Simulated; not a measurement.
# Two runs on WO$_{3}$

System: WO$_{3}$ (P4/nmm, 8 atoms in the cell).
Method of run 1: DFT, PBEsol, plane waves, PAW, Ueff = 3 eV on W d, no spin polarisation.

The structure derives from an entry of the Crystallography Open Database. Text and figures count atoms from 1; the logs count them from 0 in places.

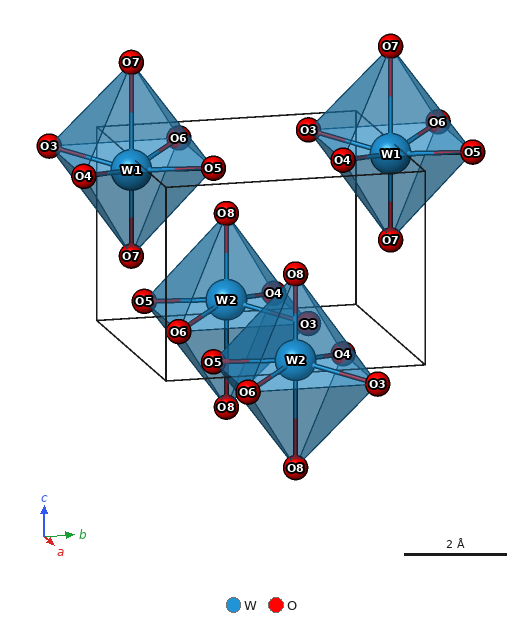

Fig. 1: The input geometry (polyhedral view of the cell of the calculation, seen slightly off an axis; polyhedra are completed across the faces of the cell; atoms are numbered from 1 in the order of the input).

## The input, run 1
```yaml
crystal:
  lattice:
    - [5.3099646767, 0.0, 0.0]
    - [0.0, 5.3099646767, 0.0]
    - [0.0, 0.0, 3.9409684445]
  atoms:
    - { symbol: W, position: [0.5, 0.0, 0.9339753063] }
    - { symbol: W, position: [0.0, 0.5, 0.0660246937] }
    - { symbol: O, position: [0.25, 0.75, 0.0] }
    - { symbol: O, position: [0.75, 0.75, 0.0] }
    - { symbol: O, position: [0.75, 0.25, 0.0] }
    - { symbol: O, position: [0.25, 0.25, 0.0] }
    - { symbol: O, position: [0.5, 0.0, 0.4890470322] }
    - { symbol: O, position: [0.0, 0.5, 0.5109529678] }
basis:
  ecutwfc: 420
kpoints:
  mp_grid: { grid: [8, 8, 10] }
hamiltonian:
  xc: pbesol
  hubbard: { sites: [{ species: W, l: d, u_eff: 3.0 }], double_counting: fll }
scf:
  occupations: { method: gaussian, width: 0.02 }
output:
  forces: true
  eigenvalues: true
  stress: true
relax:
  adjacent_minimum: "off"
  f_tol: 0.005
  max_steps: 80
  cell: { stress_tol: 0.05 }
```

Command:
```bash
dft run input.yaml --threads 4 --pin off --max-ram 10240MiB --backend cpu --events-out ev --progress --plain --runs-dir out
```

Hardware: 4 threads of Arm Neoverse V2, 24 GiB of memory available, shared host.

## Output, shortened to warnings, some set-up lines, iterations and results (run 1)
```
Basis set: ecut = 420 eV, 2141 PW (Γ), exchange–correlation on 72×72×54 points (8 copies of the dense FFT grid, shifted against one another)
Symmetry: 16 space group operations
k-points: 90 of 640
Initial density: superposition of atomic densities (chi_scale 0.1, normalization cell, long waves of neutral atoms under a Hubbard term (reshape's long-wave potential 0.00 eV rms, cloud 2.28 Å wide))
[...]
SCF iter   1: F=—  HF=-23877.179104 eV  |F-HF|=—  |Δ(HF+E_count)|=         —  Δρ=1.21e-1  dr2=1.63e1  ethr=3.10e-3  ⟨swp⟩=5.9  Hψ=14200  notcnv=0
SCF iter   2: F=—  HF=-23873.687585 eV  |F-HF|=—  |Δ(HF+E_count)|=    3.49e0  Δρ=5.17e-2  dr2=1.47e0  ethr=3.10e-3  ⟨swp⟩=3.4  Hψ=8560  notcnv=0  defer=161
SCF iter   3: F=—  HF=-23873.466558 eV  |F-HF|=—  |Δ(HF+E_count)|=   2.21e-1  Δρ=2.31e-2  dr2=3.18e-1  ethr=2.29e-3  ⟨swp⟩=2.6  Hψ=6270  notcnv=0  defer=165
SCF iter   4: F=—  HF=-23873.458810 eV  |F-HF|=—  |Δ(HF+E_count)|=   7.75e-3  Δρ=9.69e-3  dr2=1.02e-1  ethr=4.97e-4  ⟨swp⟩=2.0  Hψ=5942  notcnv=0  defer=166
SCF iter   5: F=—  HF=-23873.445867 eV  |F-HF|=—  |Δ(HF+E_count)|=   1.29e-2  Δρ=2.28e-3  dr2=1.00e-2  ethr=1.60e-4  ⟨swp⟩=2.0  Hψ=5461  notcnv=0  defer=166
[... 45 lines ...]
SCF iter   4: F=—  HF=-23873.458303 eV  |F-HF|=—  |Δ(HF+E_count)|=   1.44e-6  Δρ=1.36e-6  dr2=2.31e-9  ethr=4.00e-11  ⟨swp⟩=2.0  Hψ=5285  notcnv=0
SCF iter   5: F=—  HF=-23873.458303 eV  |F-HF|=—  |Δ(HF+E_count)|=   2.98e-8  Δρ=1.30e-6  dr2=1.87e-9  ethr=3.62e-12  ⟨swp⟩=2.0  Hψ=5587  notcnv=0
SCF iter   6: F=-23873.458303 eV  HF=-23873.458303 eV  |F-HF|=3.13e-10  |Δ(HF+E_count)|=   2.00e-9  Δρ=2.28e-7  dr2=5.18e-11  ethr=1.00e-12  ⟨swp⟩=4.0  Hψ=15949  notcnv=0
SCF 7 converged in 6 iterations: F = -23873.458303 eV  dr2 = 5.18e-11
relax step   7: F+E_penalty+E_count = -23873.45830347 eV  Δ(F+E_penalty+E_count) = +2.410e-4 eV  max|allowed force component| = 3.413e-4 eV/Å  Δτ_max = 0.0000 Å  P = -0.003 …
basis re-selected at this cell: Δ(F+E_penalty+E_count) = +2.410e-4 eV, ΔP = -0.003 GPa vs the last step (what re-selecting the basis moved, of the pressure what is left beyond the Pulay correction that the steps carried, after the strain that the cell walked since its last selection, with what the …
SCF converged after 6 iterations
Free energy (F): -23873.458303 eV
Harris-Foulkes:  -23873.458303 eV  (|F-HF|=3.13e-10)
Internal energy: -23873.458303 eV  (E = F + TS)
E sigma→0 (E₀):  -23873.458303 eV
Fermi energy:    6.488033 eV
--- Per-component energies (eV) ---
  E_band       = -709.155807
  E_kinetic    = 1937.005930
  E_local      = -5455.416183  (includes V_loc(G=0)·N_el)
  E_nonlocal   = 289.561039
  E_hartree    = 2004.985799
  E_xc         = -960.100124
  E_vxc        = -1027.902065  (∫ρ·V_xc dr)
  E_hubbard    = 6.941846  (on-site DFT+U / exact-exchange correction)
  E_vhub       = 2.946869  (the Hubbard potential's part of the band-sum identity)
  E_paw        = -17784.055286  (= ΣΔE_a)
  E_vpaw       = -465.338085  (= ΣTr[D̂ρ^β])
  E_aug_tail   = 0.014825  (compensation charges beyond the density's cutoff)
  E_ewald      = -3913.051460
  E_core_change = 0.655312  (= ΣΔE_core)
  E_smearing   = -0.000000  (= −TS)
  E_closure    = 0.000000  (closes the sum)
  Σ components = -23873.458303   (vs F -23873.458303, Δ=0.00e0)
--- Forces (eV/Å), atoms counted from 1 ---
  atom   1  W     -0.00000000     0.00000000     0.00013659
  atom   2  W      0.00000000    -0.00000000    -0.00013659
  atom   3  O      0.00000000     0.00000000     0.00000000
  atom   4  O      0.00000000    -0.00000000     0.00000000
  atom   5  O      0.00000000     0.00000000     0.00000000
  atom   6  O      0.00000000     0.00000000     0.00000000
  atom   7  O      0.00000000    -0.00000000    -0.00034134
  atom   8  O     -0.00000000     0.00000000     0.00034134
  max |Σ_I F_I| component: 1.63e-19 eV/Å
--- Stress (GPa, compression-positive) ---
        0.009216       0.000000       0.000000
        0.000000       0.009216      -0.000000
        0.000000      -0.000000      -0.026972
  P = ⅓ Tr σ = -0.0028 GPa (-0.028 kbar)
Occupation matrices written to [file]
--- Relaxed structure (6 steps of the walk, 6 accepted, 1 SCFs on fresh bases) ---
[...]
```

For run 2 the input was changed thus:
```diff
-  hubbard: { sites: [{ species: W, l: d, u_eff: 3.0 }], double_counting: fll }
```

Predict how the results change.

The total energies belong to different models, so their difference says nothing on which is more stable or more accurate. The gap on the mesh goes from 0.78 to 0.57 eV. U penalises partly filled orbitals: filled states of the shell move down and empty ones up, so the larger U gives the wider gap. The number of SCF iterations is the same.

## Output, shortened to warnings, some set-up lines, iterations and results (run 2)
```
Basis set: ecut = 420 eV, 2141 PW (Γ), exchange–correlation on 72×72×54 points (8 copies of the dense FFT grid, shifted against one another)
Symmetry: 16 space group operations
k-points: 90 of 640
Initial density: superposition of atomic densities (neutral atoms: chi_scale 0, normalization atom), corrected by the library's trained network
[...]
SCF iter   1: F=—  HF=-23880.497185 eV  |F-HF|=—  |Δ(HF+E_count)|=         —  Δρ=1.73e-2  dr2=2.95e-1  ethr=1.77e-3  ⟨swp⟩=6.1  Hψ=14550  notcnv=0
SCF iter   2: F=—  HF=-23880.441267 eV  |F-HF|=—  |Δ(HF+E_count)|=   5.59e-2  Δρ=5.85e-3  dr2=3.51e-2  ethr=4.61e-4  ⟨swp⟩=2.0  Hψ=6443  notcnv=0  defer=170
SCF iter   3: F=—  HF=-23880.434616 eV  |F-HF|=—  |Δ(HF+E_count)|=   6.65e-3  Δρ=1.52e-3  dr2=1.47e-3  ethr=5.48e-5  ⟨swp⟩=2.0  Hψ=5600  notcnv=0  defer=170
SCF iter   4: F=—  HF=-23880.434845 eV  |F-HF|=—  |Δ(HF+E_count)|=   2.29e-4  Δρ=7.28e-4  dr2=5.43e-4  ethr=2.30e-6  ⟨swp⟩=2.0  Hψ=6836  notcnv=0  defer=170
SCF iter   5: F=—  HF=-23880.434750 eV  |F-HF|=—  |Δ(HF+E_count)|=   9.46e-5  Δρ=1.66e-4  dr2=2.29e-5  ethr=8.49e-7  ⟨swp⟩=2.0  Hψ=5098  notcnv=0  defer=170
[... 45 lines ...]
SCF iter   4: F=—  HF=-23880.434599 eV  |F-HF|=—  |Δ(HF+E_count)|=   5.31e-6  Δρ=1.42e-6  dr2=1.17e-9  ethr=1.89e-11  ⟨swp⟩=2.0  Hψ=5175  notcnv=0
SCF iter   5: F=—  HF=-23880.434599 eV  |F-HF|=—  |Δ(HF+E_count)|=   5.02e-8  Δρ=3.25e-7  dr2=1.43e-10  ethr=1.83e-12  ⟨swp⟩=2.0  Hψ=5123  notcnv=0
SCF iter   6: F=-23880.434599 eV  HF=-23880.434599 eV  |F-HF|=3.46e-10  |Δ(HF+E_count)|=  7.31e-10  Δρ=2.30e-7  dr2=5.86e-11  ethr=1.00e-12  ⟨swp⟩=5.0  Hψ=12871  notcnv=0
SCF 7 converged in 6 iterations: F = -23880.434599 eV  dr2 = 5.86e-11
relax step   7: F+E_penalty+E_count = -23880.43459878 eV  Δ(F+E_penalty+E_count) = +1.379e-4 eV  max|allowed force component| = 8.118e-5 eV/Å  Δτ_max = 0.0000 Å  P = -0.002 …
basis re-selected at this cell: Δ(F+E_penalty+E_count) = +1.379e-4 eV, ΔP = -0.002 GPa vs the last step (what re-selecting the basis moved, of the pressure what is left beyond the Pulay correction that the steps carried, after the strain that the cell walked since its last selection, with what the …
SCF converged after 6 iterations
Free energy (F): -23880.434599 eV
Harris-Foulkes:  -23880.434599 eV  (|F-HF|=3.46e-10)
Internal energy: -23880.434599 eV  (E = F + TS)
E sigma→0 (E₀):  -23880.434599 eV
Fermi energy:    6.285214 eV
--- Per-component energies (eV) ---
  E_band       = -709.726343
  E_kinetic    = 1937.363679
  E_local      = -5460.413609  (includes V_loc(G=0)·N_el)
  E_nonlocal   = 290.397611
  E_hartree    = 2008.162258
  E_xc         = -960.080982
  E_vxc        = -1027.873125  (∫ρ·V_xc dr)
  E_paw        = -17784.207453  (= ΣΔE_a)
  E_vpaw       = -465.540421  (= ΣTr[D̂ρ^β])
  E_aug_tail   = 0.014764  (compensation charges beyond the density's cutoff)
  E_ewald      = -3912.326179
  E_core_change = 0.655312  (= ΣΔE_core)
  E_smearing   = -0.000000  (= −TS)
  E_closure    = 0.000000  (closes the sum)
  Σ components = -23880.434599   (vs F -23880.434599, Δ=0.00e0)
--- Forces (eV/Å), atoms counted from 1 ---
  atom   1  W      0.00000000    -0.00000000     0.00008118
  atom   2  W     -0.00000000     0.00000000    -0.00008118
  atom   3  O     -0.00000000     0.00000000     0.00000000
  atom   4  O      0.00000000     0.00000000     0.00000000
  atom   5  O     -0.00000000     0.00000000     0.00000000
  atom   6  O      0.00000000    -0.00000000     0.00000000
  atom   7  O     -0.00000000    -0.00000000     0.00001310
  atom   8  O      0.00000000     0.00000000    -0.00001310
  max |Σ_I F_I| component: 1.52e-20 eV/Å
--- Stress (GPa, compression-positive) ---
        0.000768       0.000000       0.000000
        0.000000       0.000768       0.000000
        0.000000       0.000000      -0.007331
  P = ⅓ Tr σ = -0.0019 GPa (-0.019 kbar)
--- Relaxed structure (6 steps of the walk, 6 accepted, 1 SCFs on fresh bases) ---
  F+E_penalty+E_count = -23880.43459878 eV   max|allowed force component| = 8.118e-5 eV/Å   (the final SCF, on the basis selected at the relaxed cell)
  cell:  # Å, volume = 111.0877 Å³
    - [5.314650472512677, 2.6257325894249494e-34, -1.1965962145349968e-34]
[...]
```

## The two runs side by side

| quantity | run 1 | run 2 |
| --- | --- | --- |
| outcome | converged | converged |
| free energy per atom (eV) | −2984.1823 | −2985.0543 |
| gap on the mesh (eV) | 0.78 | 0.57 |
| pressure (GPa) | 0.00 | 0.00 |
| largest force (eV/Å) | 0.000 | 0.000 |
| SCF iterations | 41 | 41 |
| irreducible k-points | 90 | 90 |
| wall time (shared host) | 45 s | 37 s |

For both runs: Spin–orbit coupling is left out, which matters for W.
